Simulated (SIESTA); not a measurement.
# Ti: 7 runs along one coordinate

System: Ti (Fm-3m, 1 atom in the cell).
Method: Kohn-Sham DFT of a periodic cell, PBEsol, PseudoDojo 0.4 standard, converted to PSML, no spin polarisation (SIESTA 5.4.2).

The 7 runs differ only in the geometry, by an even scaling of the cell at fixed fractional positions. The structure derives from an entry of the Crystallography Open Database.

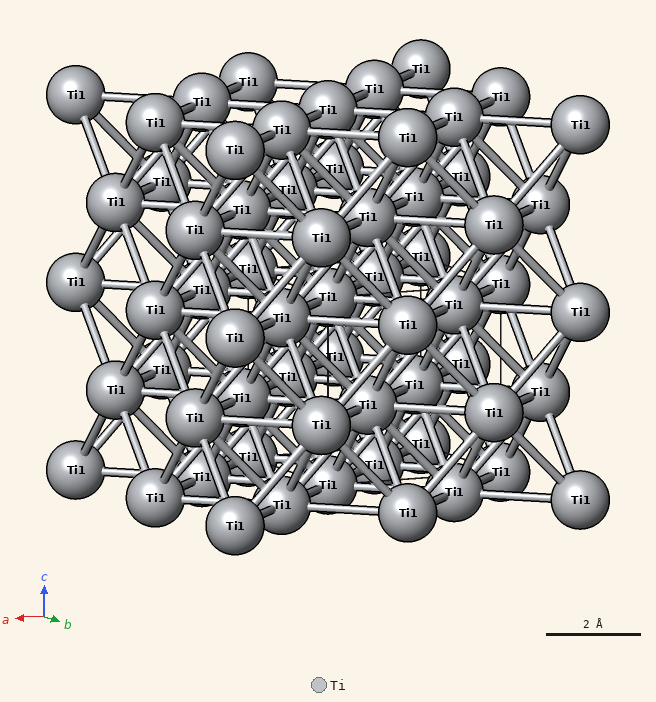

Figure 1. The structure of run 4 (ball-and-stick view of the cell 4 times as large as that of the calculation, set on its symmetry axes, repeated 2 × 2 × 2, seen at an oblique angle; atoms are numbered from 1 in the order of the input). An atom can appear more than once, as a periodic image.

**Input of run 4**
```
SystemName                      Ti
SystemLabel                     Ti
NumberOfSpecies                 1
NumberOfAtoms                   1
%block ChemicalSpeciesLabel
  1  22 Ti
%endblock ChemicalSpeciesLabel

LatticeConstant                 1.0 Ang
%block LatticeVectors
     0.0000000000     2.0300000000     2.0300000000
     2.0300000000     0.0000000000     2.0300000000
     2.0300000000     2.0300000000     0.0000000000
%endblock LatticeVectors
AtomicCoordinatesFormat         Fractional
%block AtomicCoordinatesAndAtomicSpecies
     0.0000000000     0.0000000000     0.0000000000  1  Ti
%endblock AtomicCoordinatesAndAtomicSpecies

%block kgrid.MonkhorstPack
   11   0   0  0.0
    0  11   0  0.0
    0   0  11  0.0
%endblock kgrid.MonkhorstPack
XC.Functional                   GGA
XC.Authors                      PBEsol
PAO.BasisSize                   DZP
PAO.EnergyShift                 0.003 Ry
Mesh.Cutoff                     800 Ry
OccupationFunction              FD
ElectronicTemperature           0.05 eV
MaxSCFIterations                120
SCF.MustConverge                false
SCF.Mixer.Method                Pulay
SCF.Mixer.Weight                0.25
SCF.Mixer.History               8
SCF.DM.Tolerance                5.0e-05
SCF.H.Tolerance                 1.0e-03 eV
WriteForces                     true
Charge.Mulliken                 end
%block PAO.Basis
  Ti 5
  n=3 0 2
    3.151 0.000
  n=4 0 2
    8.703 0.000
  n=3 1 2
    3.568 0.000
  n=4 1 1
    8.703
  n=3 2 2
    6.267 0.000
%endblock PAO.Basis
```

Command:
```bash
siesta Ti.fdf > Ti.out 2>&1
```

Run 2 differs from it as follows:
```diff
-     0.0000000000     2.0300000000     2.0300000000
-     2.0300000000     0.0000000000     2.0300000000
-     2.0300000000     2.0300000000     0.0000000000
+     0.0000000000     2.0025642044     2.0025642044
+     2.0025642044     0.0000000000     2.0025642044
+     2.0025642044     2.0025642044     0.0000000000
```

**Results, with one run withheld**

```tsv
run	volume per atom (Å³)	free energy per atom, from the lowest run given (meV)	pressure (GPa)
1	15.727	23.23	7.78
2	16.062	?	?
3	16.396	2.51	2.41
4	16.731	0.00	−0.03
5	17.065	2.64	−2.35
6	17.400	9.63	−4.35
7	17.735	20.53	−6.10
```

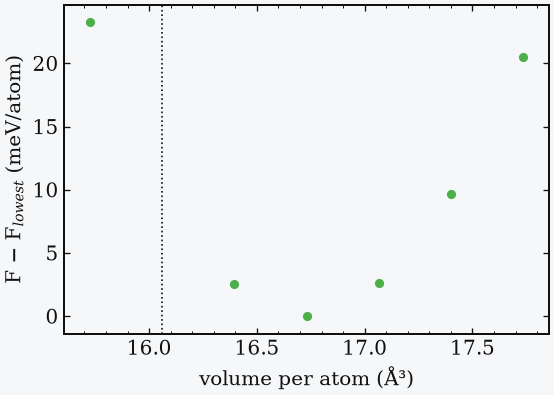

Figure 2. Free energy per atom of the runs given; the dotted line marks run 2.

What should run 2 give?

A cubic polynomial in V^(−2/3) (the Birch–Murnaghan form), fitted to the 6 runs given, misses them by at most 0.12 meV per atom. With x = V^(−2/3) − 0.15233 Å⁻², it reads F = 0.33737 − 712.57 x + 5.8182e+05 x² − 1.3293e+06 x³ (meV per atom). At run 2 it gives 9.96 meV per atom, and the run itself gives 10.05. The slope of the fit gives a pressure −dF/dV of 4.94 GPa there, and the run prints 4.93 GPa. The fit has its minimum at 16.719 Å³ per atom, where V d²F/dV² gives 115 GPa: the bulk modulus at this level, since symmetry fixes the shape and the positions.

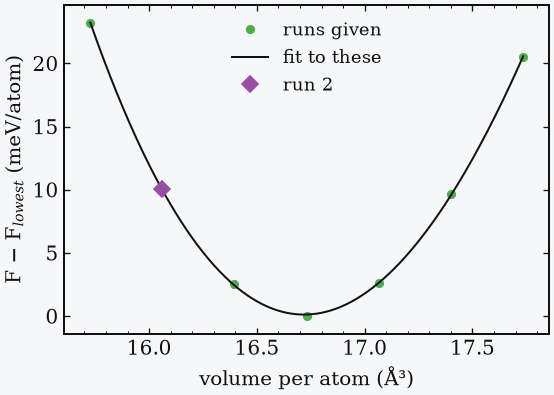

Figure 3. The fit and the withheld run.

**Some lines of the output (run 2)**
```
[...]
outcell: Cell volume (Ang**3)        :     16.0616
stepf: Fermi-Dirac step function
siesta: Etot    =     -1612.937035
siesta: FreeEng =     -1612.947808
        iscf     Eharris(eV)        E_KS(eV)     FreeEng(eV)     dDmax    Ef(eV) dHmax(eV)
siesta: E_KS(eV) =            -1613.4012
siesta: E_KS - E_eggbox =     -1613.4012
siesta: Etot    =     -1613.401173
siesta: FreeEng =     -1613.410618
siesta:         Fermi =      -7.606342
siesta: Cell volume =         16.061620 Ang**3
    Orbital volume contribution        =           1.504649 eV
```

Notes: Points of doubt noted for this run: mulliken charges mean little with such far-reaching orbitals. With a small basis of atomic orbitals these values can differ much from converged plane-wave results.

Timing: 7 timed runs behind this (PBEsol single point) took 28 to 37 s of wall time each (median 29 s), on one thread of Arm Neoverse V2. The hosts were shared with other jobs, which can slow a run.
